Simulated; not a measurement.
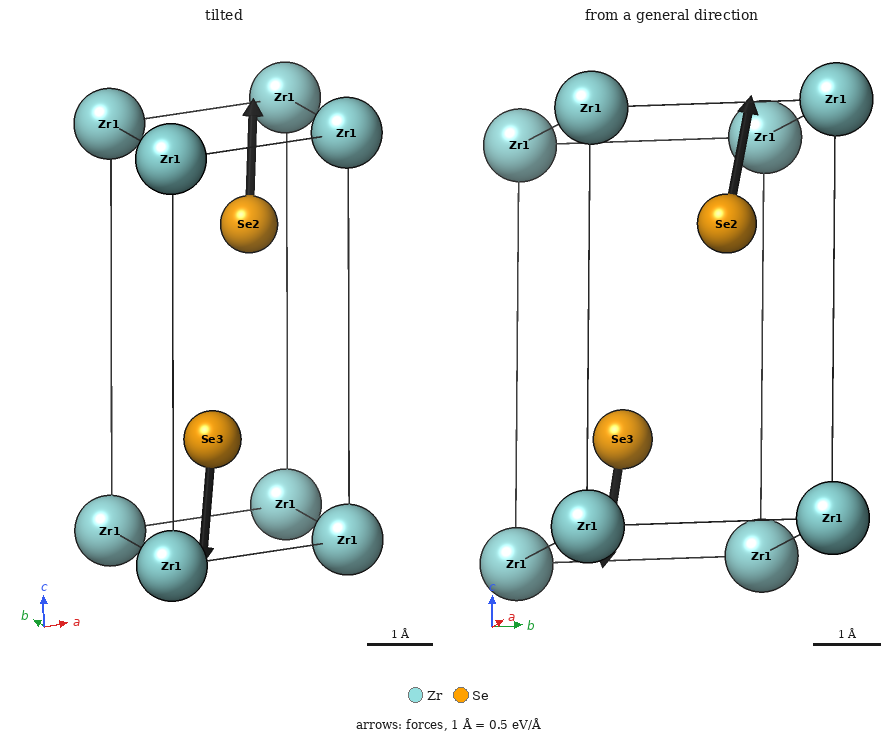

Spheres-only model, viewed slightly off an axis and from a general direction. The edges of the cell (the run's own, in a reduced setting) are marked. The arrows are the computed forces on the atoms.

System: ZrSe2. Computational set-up: unnamed code, DFT PBE, scalar-relativistic, plane waves, PAW, plane-wave cutoff 420 eV, k-points about 0.16 Å⁻¹ apart, Gaussian smearing of 0.05 eV, no spin polarisation.

**Is the structure at rest?**

No. The atoms still feel forces of up to about 0.77 eV/Å, far above a usual threshold of 0.01 to 0.03 eV/Å.

**Find the atom with the largest force.**

Se2 and Se3, about 0.77 eV/Å.

Origin of the cell: a structure as deposited in the Crystallography Open Database. The cell was then strained or its atoms displaced on purpose. It went into a calculation with the program.

Cost: the PBE single point behind this (3 atoms in its input) took 2.5 min of wall time on one thread (processor not recorded). The program was a development build.
